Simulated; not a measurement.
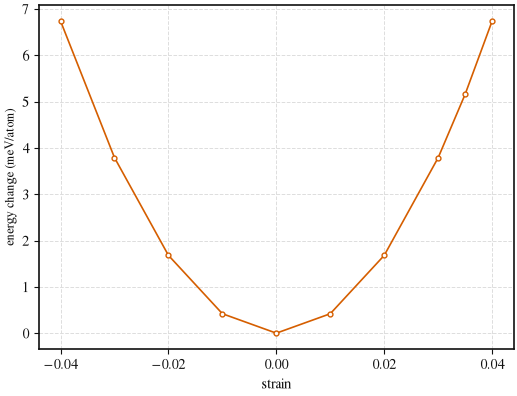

The figure shows the energy change against strain for ZrS₂, space group P-3m1 (No. 164).

Starting cell:
```yaml
crystal:
  lattice:
    - [3.63000, 0.00000, 0.00000]
    - [-1.81500, 3.14367, 0.00000]
    - [0.00000, 0.00000, 5.85000]
  atoms:
    - { symbol: Zr, position: [0.00000, 0.00000, 0.00000] }
    - { symbol: S, position: [0.33333, 0.66667, 0.24920] }
    - { symbol: S, position: [0.66667, 0.33333, 0.75080] }
```

Computed with an electronic-structure code: homogeneous strain of a crystal along one Voigt pattern with engineering shear, fractional coordinates fixed, by plane-wave density functional theory with PAW datasets, free energies less that of the undisturbed cell, pressure positive in compression; scalar-relativistic. Level: LDA, no spin polarisation.

wave cutoff 420 eV; k mesh 9×9×6; occupations Gaussian; smearing width 0.05 eV; k shift (0, 0, 0) (mesh steps); start as given; strain pattern (0, 0, 0, 0, 0, 1) (xx yy zz yz xz xy with engineering shear).

The points at strain −0.03, −0.01, 0.02 and 0.04 follow from computed ones by symmetry.

From this curve and the settings, what does the calculation give for the tensile stress summed over the strain pattern, pressure and gap on the k mesh at the same points?

The tensile stress summed over the strain pattern rises from −2.475 GPa at strain −0.040 to 2.475 GPa at 0.040, and changes sign near 0.000. The pressure goes from −2.448 GPa at strain −0.040 to −2.448 GPa at 0.040, not monotonically, with a low of −2.582 GPa at 0.000. The gap on the k mesh stays open and runs from 0.664 eV at strain −0.040 to 0.664 eV at 0.040, with its largest value, 0.725 eV, at 0.000.

```
strain  tensile stress summed over the strain pattern (GPa)  pressure (GPa)  gap on the k mesh (eV)
-0.040                                               -2.475          -2.448                   0.664
-0.030                                               -1.857          -2.506                   0.680
-0.020                                               -1.238          -2.548                   0.695
-0.010                                               -0.619          -2.573                   0.710
 0.000                                                0.000          -2.582                   0.725
 0.010                                                0.619          -2.573                   0.710
 0.020                                                1.238          -2.548                   0.695
 0.030                                                1.857          -2.506                   0.680
 0.035                                                2.166          -2.479                   0.672
 0.040                                                2.475          -2.448                   0.664
```

Keep in mind: odd k mesh can miss points on the zone edge; reference crystal is not relaxed.

Timing: 6 of the runs behind this (LDA single point; inputs of 3 atoms) needed 6 to 22 s of wall time each (median 18 s), on one thread (processor not recorded). Launch command: `dft run input.yaml --threads 1 --pin off --max-ram 1228MiB --backend cpu --events-out ev --progress --plain --runs-dir out`. The program was a development build.
